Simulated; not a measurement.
Consider K$_{5}$Sb$_{4}$.

Space group Cm. Spin-orbit coupling, left out here, splits and shifts the levels of such heavy elements, by tenths of an eV up to several eV. The cell comes from a database of computed structures, not from a measurement.

```
K Sb
1.0
   -12.53836    0.00000    0.00000
     0.00000    5.53202    0.00000
     4.21313    0.00000  -10.58587
K Sb
10 8
Direct
  0.60054 0.50000 0.89041
  0.10054 0.00000 0.89041
  0.39940 0.50000 0.10654
  0.89940 0.00000 0.10654
  0.25199 0.50000 0.66546
  0.75199 0.00000 0.66546
  0.74181 0.50000 0.33325
  0.24181 0.00000 0.33325
  0.47940 0.50000 0.48719
  0.97939 0.00000 0.48719
  0.95688 0.50000 0.67590
  0.45688 0.00000 0.67590
  0.04461 0.50000 0.32477
  0.54461 0.00000 0.32477
  0.89515 0.50000 0.89069
  0.39515 0.00000 0.89069
  0.10523 0.50000 0.10849
  0.60523 0.00000 0.10849
```

Theory: DFT PBEsol, scalar-relativistic, plane waves, PAW.

Question: What makes up the frontier states of this crystal?

Answer: The calculation finds no gap at the Fermi level. The states at the Fermi level: Sb 5p (95 %) by Löwdin projection on a minimal orbital set; in space Sb about 85 % and K about 15 %.

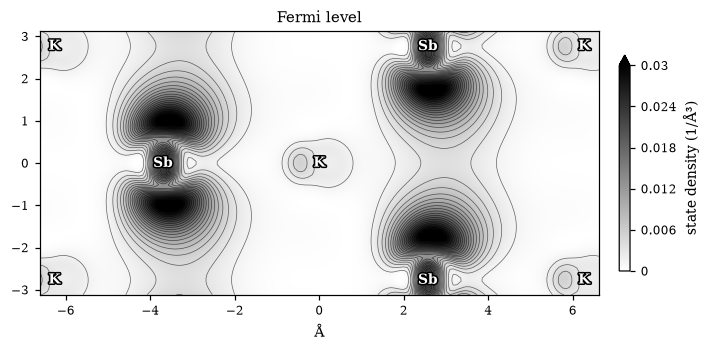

Computed densities of these states (window −0.25 to +0.25 eV about the Fermi level) on the (001) plane of the conventional cell.

In a PAW calculation such maps are meaningful between the atoms, not at the nuclei.

Of two timed runs behind this (inputs of 9 atoms), the shorter took 5.5 min of wall time and the longer 7.3 min, on 2 threads of Arm Neoverse N1. Launch command: `dft run input.yaml --threads 2 --pin off --max-ram 4096MiB --backend cpu --events-out ev --progress --plain --runs-dir out`. The hosts were shared with other jobs. The program was a development build.
